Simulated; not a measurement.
# A point defect in AlGaP2: Sc on a Ga site

Aim: make a Sc on a Ga site in a supercell of 32 atoms of AlGaP2, relax it, in the charges +1, 0, -1, and find its formation energy, moment and surroundings.

Method: DFT PBE, scalar-relativistic, plane waves, PAW.

1 further run of the same task is left out (set aside as unsound or not needed).

**1. The starting structure**

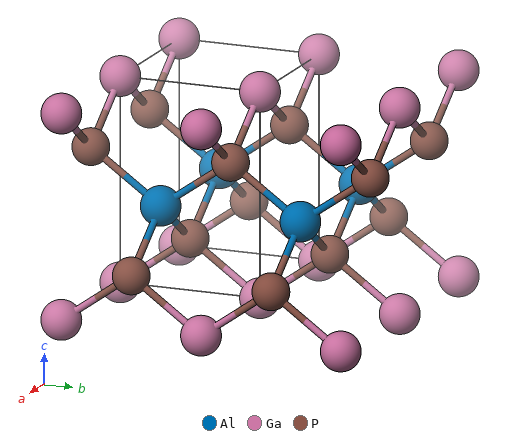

The starting structure, seen slightly off an axis (aluminium blue, gallium pink, phosphorus brown). 2×2×1 cells are drawn. Atoms on the faces are drawn again on the opposite ones.

As a file:

```
Al Ga P
1.0
     3.89608    0.00000    0.00000
     0.00000    3.89608    0.00000
     0.00000    0.00000    5.50200
Al Ga P
1 1 2
Direct
  0.50000 0.50000 0.50000
  0.00000 0.00000 0.00000
  0.00000 0.50000 0.25116
  0.50000 0.00000 0.74884
```

It goes back to an entry of the Materials Project, which need not be the stable form.

This cell was relaxed beforehand with the same method: volume 20.88 Å³/atom, gap on the mesh 1.67 eV.

The host's static dielectric tensor, from an earlier linear-response run, has a mean of 11.60.

**2. The perfect supercell**

Contents of input.yaml:

```yaml
crystal:
  lattice:
    - [0.0, 7.7921502913, 5.5019999399]
    - [0.0, -7.7921502913, 5.5019999399]
    - [7.7921502913, 0.0, -5.5019999399]
  atoms:
    - { symbol: Al, position: [0.75, 0.0, 0.25] }
    - { symbol: Al, position: [0.5, 0.25, 0.25] }
    - { symbol: Al, position: [0.0, 0.75, 0.25] }
    - { symbol: Al, position: [0.25, 0.5, 0.25] }
    - { symbol: Al, position: [0.5, 0.75, 0.75] }
    - { symbol: Al, position: [0.75, 0.5, 0.75] }
    - { symbol: Al, position: [0.25, 0.0, 0.75] }
    - { symbol: Al, position: [0.0, 0.25, 0.75] }
    - { symbol: Ga, position: [0.25, 0.75, 0.0] }
    - { symbol: Ga, position: [0.0, 0.0, 0.0] }
    - { symbol: Ga, position: [0.5, 0.5, 0.0] }
    - { symbol: Ga, position: [0.75, 0.25, 0.0] }
    - { symbol: Ga, position: [0.0, 0.5, 0.5] }
    - { symbol: Ga, position: [0.25, 0.25, 0.5] }
    - { symbol: Ga, position: [0.75, 0.75, 0.5] }
    - { symbol: Ga, position: [0.5, 0.0, 0.5] }
    - { symbol: P, position: [0.7505782768, 0.0005782768, 0.5] }
    - { symbol: P, position: [0.5005782768, 0.2505782768, 0.5] }
    - { symbol: P, position: [0.0005782768, 0.7505782768, 0.5] }
    - { symbol: P, position: [0.2505782768, 0.5005782768, 0.5] }
    - { symbol: P, position: [0.5005782768, 0.7505782768, 0.0] }
    - { symbol: P, position: [0.7505782768, 0.5005782768, 0.0] }
    - { symbol: P, position: [0.2505782768, 0.0005782768, 0.0] }
    - { symbol: P, position: [0.0005782768, 0.2505782768, 0.0] }
    - { symbol: P, position: [0.7494217232, 0.2494217232, 0.25] }
    - { symbol: P, position: [0.4994217232, 0.4994217232, 0.25] }
    - { symbol: P, position: [0.9994217232, 0.9994217232, 0.25] }
    - { symbol: P, position: [0.2494217232, 0.7494217232, 0.25] }
    - { symbol: P, position: [0.4994217232, 0.9994217232, 0.75] }
    - { symbol: P, position: [0.7494217232, 0.7494217232, 0.75] }
    - { symbol: P, position: [0.2494217232, 0.2494217232, 0.75] }
    - { symbol: P, position: [0.9994217232, 0.4994217232, 0.75] }
basis:
  ecutwfc: 420
  xc_grid: 2
kpoints:
  mp_grid: { grid: [1, 1, 1], shift: [0.0, 0.0, 0.0] }
hamiltonian:
  xc: pbe
scf:
  occupations: { method: gaussian, width: 0.01 }
output:
  forces: true
  stress: true
  eigenvalues: true
```

Run with:

```bash
$ dft run input.yaml --threads 4 --pin off --max-ram 8192MiB --backend cpu --events-out ev --progress --plain --runs-dir out
```

Log, cut to the lines that bear on the results:

```text
Warning: RAYON_NUM_THREADS=4 ignored (pool sized by the plan → 4); use --threads N
[...]
Pseudopotentials: kind: paw
Pseudopotential: Al, paw, valence charge 3, recommended cutoff 420 eV (normal), Al.paw
Pseudopotential: Ga, paw, valence charge 13, recommended cutoff 420 eV (normal), Ga.paw
Pseudopotential: P, paw, valence charge 5, recommended cutoff 420 eV (normal), P.paw
Functional definition: PBE
[...]
Crystal: 32 atoms, lattice volume = 668.137 Å³
Basis set: ecut = 420 eV, 13067 PW (Γ), exchange–correlation on 128×128×128 points (8 copies of the dense FFT grid, shifted against one another)
Bands: 136, of which v1, the nominal top of the filled ones, is band 104 counted from 1 (103 counted from 0)
[...]
SCF converged after 7 iterations
Free energy (F): -46668.940500 eV
[...]
E sigma→0 (E₀):  -46668.940500 eV
Fermi energy:    6.626488 eV
[...]
--- Forces (eV/Å), atoms counted from 1 ---
  atom   1  Al    -0.00000000    -0.00000000     0.00000000
  atom   2  Al    -0.00000000     0.00000000     0.00000000
  atom   3  Al    -0.00000000     0.00000000     0.00000000
  atom   4  Al    -0.00000000     0.00000000     0.00000000
  atom   5  Al    -0.00000000    -0.00000000    -0.00000000
  atom   6  Al    -0.00000000    -0.00000000    -0.00000000
  atom   7  Al     0.00000000     0.00000000    -0.00000000
  atom   8  Al    -0.00000000     0.00000000    -0.00000000
[...]
--- Stress (GPa, compression-positive) ---
        0.653423       0.000000      -0.000000
       -0.000000       0.653423      -0.000000
       -0.000000       0.000000       0.484627
  P = ⅓ Tr σ = 0.5972 GPa (5.972 kbar)
--- Band table (eV) ---
[...]
```

Wall time 3.8 s (4 threads of Arm Neoverse N1, shared host); peak memory 0.66 GiB.

The supercell's rows, in vectors of the relaxed cell: 0 2 1; 0 -2 1; 2 0 -1.

**3. Setting up the defect**

The atom at (0.250, 0.750, 0.000) of the supercell is replaced. The other atoms start on their ideal sites. Its neighbours are 4 P at 2.39 Å.

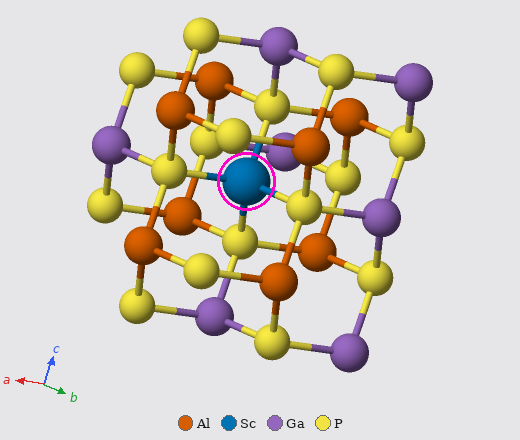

The defect cell at the start, seen from a free direction (aluminium orange, scandium blue, gallium purple, phosphorus yellow). The defect atom is ringed. Each atom of the cell is drawn once, in a box centred on the defect.

**4. Relaxing the defect, charge 0**

input.yaml: that of step 2 with these lines changed.

```diff
@@ -14,3 +14,3 @@
     - { symbol: Al, position: [0.0, 0.25, 0.75] }
-    - { symbol: Ga, position: [0.25, 0.75, 0.0] }
+    - { symbol: Sc, position: [0.25, 0.75, 0.0] }
     - { symbol: Ga, position: [0.0, 0.0, 0.0] }
@@ -38,2 +38,12 @@
     - { symbol: P, position: [0.9994217232, 0.4994217232, 0.75] }
+  host:
+    lattice:
+      - [3.8960751457, 0.0, 0.0]
+      - [0.0, 3.8960751457, 0.0]
+      - [0.0, 0.0, 5.5019999399]
+    atoms:
+      - { symbol: Al, position: [0.5, 0.5, 0.5] }
+      - { symbol: Ga, position: [0.0, 0.0, 0.0] }
+      - { symbol: P, position: [0.0, 0.5, 0.2511565535] }
+      - { symbol: P, position: [0.5, 0.0, 0.7488434465] }
 basis:
@@ -49,3 +59,10 @@
   forces: true
-  stress: true
+  stress: false
   eigenvalues: true
+  charged_corrections:
+    defect_position: [0.25, 0.75, 0.0]
+    epsilon: [[11.5754, 0.0, 0.0], [0.0, 11.5754, 0.0], [0.0, 0.0, 11.6347]]
+relax:
+  adjacent_minimum: "off"
+  f_tol: 0.025
+  max_steps: 45
```

Run with:

```bash
$ dft run input.yaml --threads 4 --pin off --max-ram 8192MiB --backend cpu --events-out ev --progress --plain --runs-dir out
```

Log, cut to the lines that bear on the results:

```text
Warning: RAYON_NUM_THREADS=4 ignored (pool sized by the plan → 4); use --threads N
[...]
[... 2 set-up lines as earlier in the session ...]
Pseudopotential: Sc, paw, valence charge 11, recommended cutoff 420 eV (normal), Sc.paw
[... 2 set-up lines as earlier in the session ...]
[...]
relax step   2: F+E_penalty+E_count = -45022.85183350 eV  Δ(F+E_penalty+E_count) = -3.317e-1 eV  max|allowed force component| = 8.760e-2 eV/Å  Δτ_max = 0.1130 Å  (6 SCF iters, dr2 threshold 7.95e-5 eV, accepted)
[...]
relax step   3: F+E_penalty+E_count = -45022.85508072 eV  Δ(F+E_penalty+E_count) = -3.247e-3 eV  max|allowed force component| = 8.986e-3 eV/Å  Δτ_max = 0.0078 Å  (6 SCF iters, accepted)
SCF converged after 6 iterations
Free energy (F): -45022.855081 eV
[...]
```

**5. The output, continued: Sc on a Ga site (a), charge +0, atoms relaxed at the host's cell**

Output, continued, cut to the lines that bear on the results:

```text
E sigma→0 (E₀):  -45022.855081 eV
Fermi energy:    6.521268 eV
[...]
--- Forces (eV/Å), atoms counted from 1 ---
  atom   1  Al    -0.00898597     0.00198286    -0.00621670
  atom   2  Al    -0.00898597    -0.00198286    -0.00621670
  atom   3  Al     0.00198286     0.00898597     0.00621670
  atom   4  Al     0.00198286    -0.00898597     0.00621670
  atom   5  Al     0.00898597     0.00198286    -0.00621670
[...]
    - { symbol: P, position: [0.24908618136690686, 0.749086181366907, 0.26233686379589194] }
    - { symbol: P, position: [0.49961866635911223, 0.9996186663591122, 0.7520934508357752] }
    - { symbol: P, position: [0.7500287195480391, 0.7488831886102834, 0.7493644561660663] }
    - { symbol: P, position: [0.24888318861028344, 0.25002871954803907, 0.7493644561660663] }
    - { symbol: P, position: [0.9867493175710148, 0.4867493175710149, 0.7376631362041081] }
```

Wall time 14 s (4 threads of Arm Neoverse N1, shared host); peak memory 0.73 GiB.

Relaxation path:

| step | energy from step 1 (eV/cell) | largest force component (eV/Å) |
| --- | --- | --- |
| 1 | 0.0000 | 1.1275 |
| 2 | -0.3317 | 0.0876 |
| 3 | -0.3350 | 0.0090 |

Step 1 is the start.

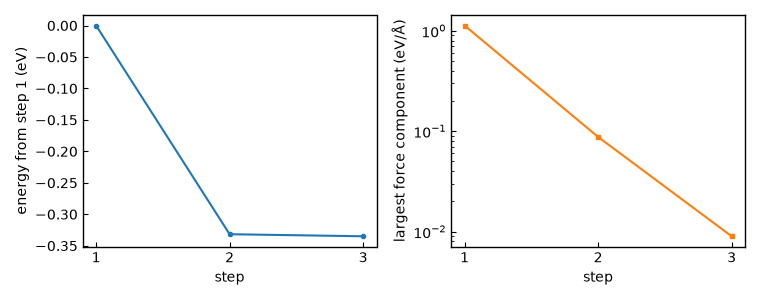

How energy and force went from step to step.

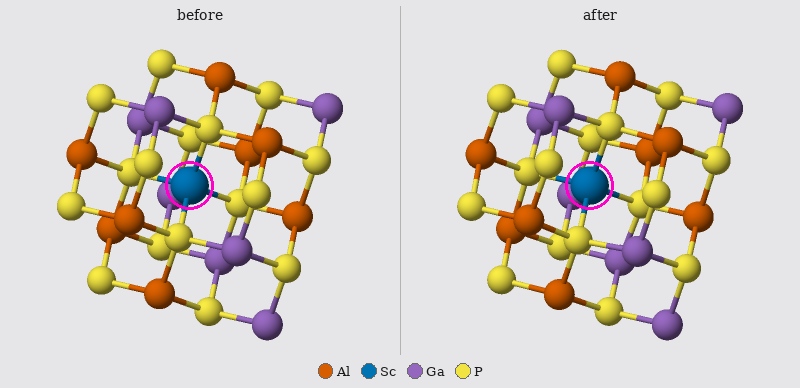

Before and after, at one scale. Each atom of the cell is drawn once, at one copy chosen for all pictures, so bonds across the cell's faces may be missing.

The largest move, 0.12 Å, is shared by several atoms, P32 among them.

**6. Relaxing the defect, charge +1**

The start comes from the relaxed geometry of the nearest charge.

Contents of input.yaml:

```yaml
crystal:
  lattice:
    - [0.0, 7.7921502913, 5.5019999399]
    - [0.0, -7.7921502913, 5.5019999399]
    - [7.7921502913, 0.0, -5.5019999399]
  atoms:
    - { symbol: Al, position: [0.7536880448, 0.0016024936, 0.2515905383] }
    - { symbol: Al, position: [0.5016024936, 0.2536880448, 0.2515905383] }
    - { symbol: Al, position: [-0.0016024936, 0.7499880446, 0.2520855512] }
    - { symbol: Al, position: [0.2499880446, 0.4983975064, 0.2520855512] }
    - { symbol: Al, position: [0.5020975065, 0.7500119554, 0.7484094617] }
    - { symbol: Al, position: [0.7463119552, 0.4979024935, 0.7479144488] }
    - { symbol: Al, position: [0.2500119554, 0.0020975065, 0.7484094617] }
    - { symbol: Al, position: [-0.0020975065, 0.2463119552, 0.7479144488] }
    - { symbol: Sc, position: [0.25, 0.75, 0.0], spin: 0.2 }
    - { symbol: Ga, position: [-0.0022397903, 0.002066942, 0.0] }
    - { symbol: Ga, position: [0.502066942, 0.4977602097, 0.0] }
    - { symbol: Ga, position: [0.75, 0.25, 0.0] }
    - { symbol: Ga, position: [-0.002066942, 0.497933058, 0.4956932677] }
    - { symbol: Ga, position: [0.25, 0.25, 0.5] }
    - { symbol: Ga, position: [0.75, 0.75, 0.5] }
    - { symbol: Ga, position: [0.5022397903, 0.0022397903, 0.5043067323] }
    - { symbol: P, position: [0.7499712805, -0.0006642634, 0.4988544691] }
    - { symbol: P, position: [0.4993357366, 0.2499712805, 0.4988544691] }
    - { symbol: P, position: [0.0004812676, 0.7511168114, 0.5011455309] }
    - { symbol: P, position: [0.2511168114, 0.5004812676, 0.5011455309] }
    - { symbol: P, position: [0.5132506824, 0.7509138186, 0.0], spin: 0.2 }
    - { symbol: P, position: [0.7524747845, 0.5003813336, 0.0] }
    - { symbol: P, position: [0.2509138186, 0.0132506824, 0.0], spin: 0.2 }
    - { symbol: P, position: [0.0003813336, 0.2524747845, 0.0] }
    - { symbol: P, position: [0.7475252155, 0.2475252155, 0.2479065492] }
    - { symbol: P, position: [0.4995187324, 0.5006642634, 0.2506355438] }
    - { symbol: P, position: [1.0006642634, 0.9995187324, 0.2506355438] }
    - { symbol: P, position: [0.2490861814, 0.7490861814, 0.2623368638], spin: 0.2 }
    - { symbol: P, position: [0.4996186664, 0.9996186664, 0.7520934508] }
    - { symbol: P, position: [0.7500287195, 0.7488831886, 0.7493644562] }
    - { symbol: P, position: [0.2488831886, 0.2500287195, 0.7493644562] }
    - { symbol: P, position: [0.9867493176, 0.4867493176, 0.7376631362], spin: 0.2 }
  host:
    lattice:
      - [3.8960751457, 0.0, 0.0]
      - [0.0, 3.8960751457, 0.0]
      - [0.0, 0.0, 5.5019999399]
    atoms:
      - { symbol: Al, position: [0.5, 0.5, 0.5] }
      - { symbol: Ga, position: [0.0, 0.0, 0.0] }
      - { symbol: P, position: [0.0, 0.5, 0.2511565535] }
      - { symbol: P, position: [0.5, 0.0, 0.7488434465] }
total_charge: 1
basis:
  ecutwfc: 420
  xc_grid: 2
kpoints:
  mp_grid: { grid: [1, 1, 1], shift: [0.0, 0.0, 0.0] }
hamiltonian:
  xc: pbe
scf:
  occupations: { method: gaussian, width: 0.01 }
output:
  forces: true
  stress: false
  eigenvalues: true
  populations: true
  charged_corrections:
    defect_position: [0.25, 0.75, 0.0]
    epsilon: [[11.5754, 0.0, 0.0], [0.0, 11.5754, 0.0], [0.0, 0.0, 11.6347]]
magnetization:
  spin_polarized: true
relax:
  adjacent_minimum: "off"
  f_tol: 0.025
  max_steps: 45
```

Run with:

```bash
$ dft run input.yaml --threads 4 --pin off --max-ram 8192MiB --backend cpu --events-out ev --progress --plain --runs-dir out
```

Log, cut to the lines that bear on the results:

```text
Warning: RAYON_NUM_THREADS=4 ignored (pool sized by the plan → 4); use --threads N
[...]
[... 5 set-up lines as earlier in the session ...]
[...]
relax step   3: F+E_penalty+E_count = -45028.62926942 eV  Δ(F+E_penalty+E_count) = -1.323e-7 eV  max|allowed force component| = 2.342e-2 eV/Å  Δτ_max = 0.0000 Å  (2 SCF iters, accepted)
SCF converged after 2 iterations
Magnetization: 1.0000 μB (103.0000 up, 102.0000 down)
Absolute magnetization: 1.0703 μB (∫|ρ↑−ρ↓|, with the PAW one-centre terms)
Spin contamination: 0.0005 ħ² per cell (⟨S²⟩ above its minimum at these occupations)
```

(Continued in part 2 of 3.)
